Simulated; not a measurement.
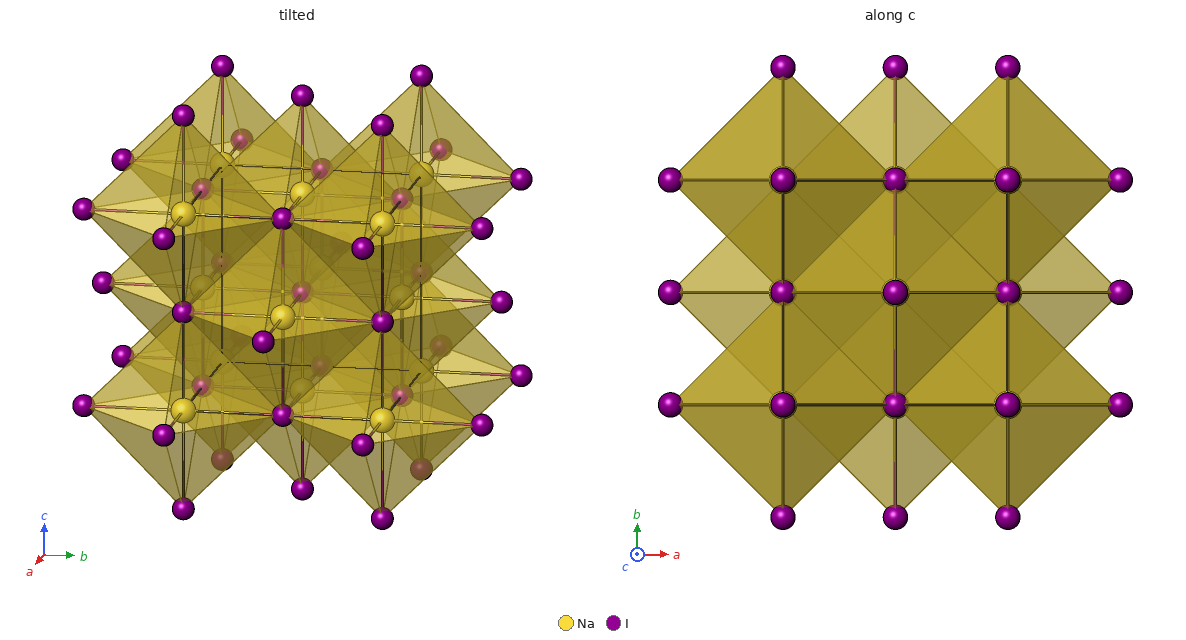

The structure above is drawn in polyhedral style and viewed slightly off an axis and along the c axis. The box is the conventional unit cell; atoms on or close to its faces, edges and corners are drawn wherever they repeat. A few atoms beyond the faces are included.

NaI, space group Fm-3m (No. 225), a = 6.66 Å, b = 6.66 Å, c = 6.66 Å, α = 90.00°, β = 90.00°, γ = 90.00°.

Calculation details: DFT PBE, scalar-relativistic, plane waves, PAW; an energy cutoff of 420 eV, k-points about 0.27 Å⁻¹ apart, Gaussian smearing of 0.02 eV, no spin polarisation.

**Is it conducting or gapped at this level?**

An insulator at this level, with a gap of 3.44 eV on the k-mesh (the true edges may lie between mesh points, so the gap can be somewhat smaller).

**What pressure does the calculation give for this cell?**

The computed pressure is -0.8 GPa (stretched: it would shrink).

The model was built from a structure as deposited in the Crystallography Open Database. The cell was then strained or its atoms displaced on purpose. It was run through an electronic-structure code as a DFT input.

A run of the PBE single point behind this (2 atoms in its input) took 2.5 s of wall time on one thread of Arm Neoverse V1. Command: `dft run input.yaml --threads 1 --pin off --max-ram 2560MiB --backend cpu --events-out ev --progress --plain --runs-dir out`. The host was shared with other jobs. The program was a development build.
